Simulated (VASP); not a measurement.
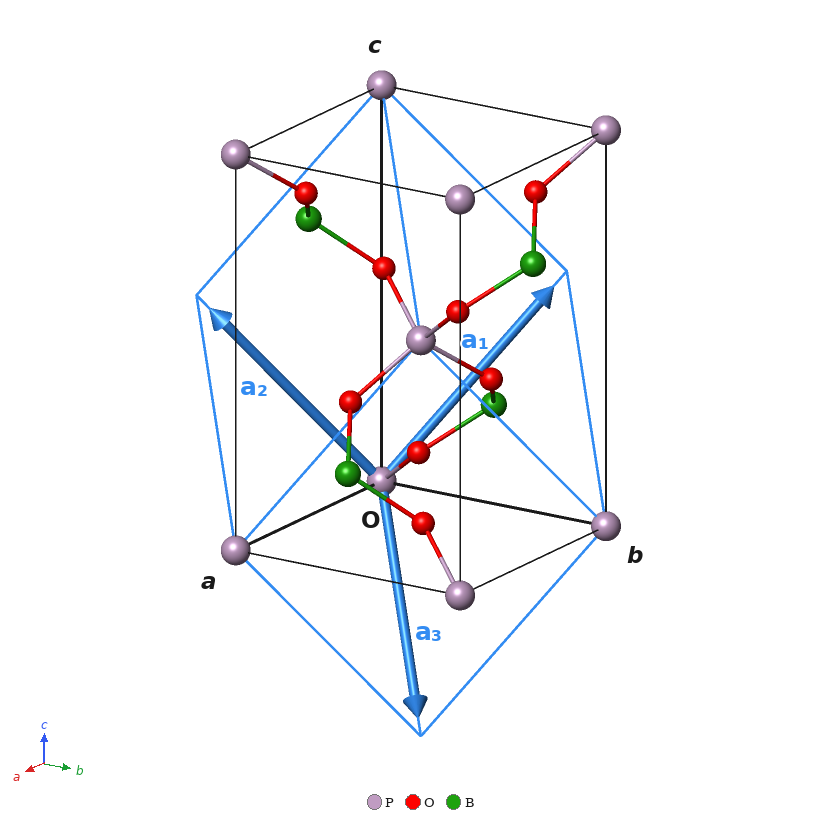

For BPO₄, the geometry relaxed with VASP Kohn-Sham DFT of a periodic cell, BLYP with D4, VASP PAW PBE potentials, recommended (VASP 6.6.1): the conventional cell (thin) and a primitive cell (coloured, vectors a₁, a₂, a₃). The drawing is computed from the coordinates (standard cell, symmetry found to 0.002 Å).

a = 4.325 Å, b = 4.325 Å, c = 6.725 Å, α = 90.00°, β = 90.00°, γ = 90.00°.

Q: What is the centring, and how are the primitive vectors built?

A: I, body-centred tetragonal, with lattice points at (0, 0, 0), (1/2, 1/2, 1/2). a₁ = −1/2 a + 1/2 b + 1/2 c; a₂ = 1/2 a − 1/2 b + 1/2 c; a₃ = 1/2 a + 1/2 b − 1/2 c.

Q: Give the primitive cell's size and content.

A: Edges 4.545, 4.545, 4.545 Å; angles 123.18°, 123.18°, 84.57°; volume 62.89 Å³, 1/2 of the conventional cell; 6 of its 12 atoms.

Time and hardware: the BLYP+D4 cell relaxation behind this (6 atoms in its input) took 19 min of wall time on one MPI rank of Intel Xeon Platinum 8259CL (Skylake/Cascade Lake). Command: `mpirun -np 1 vasp_std > vasp.out`. The host was shared, so the time is rough.
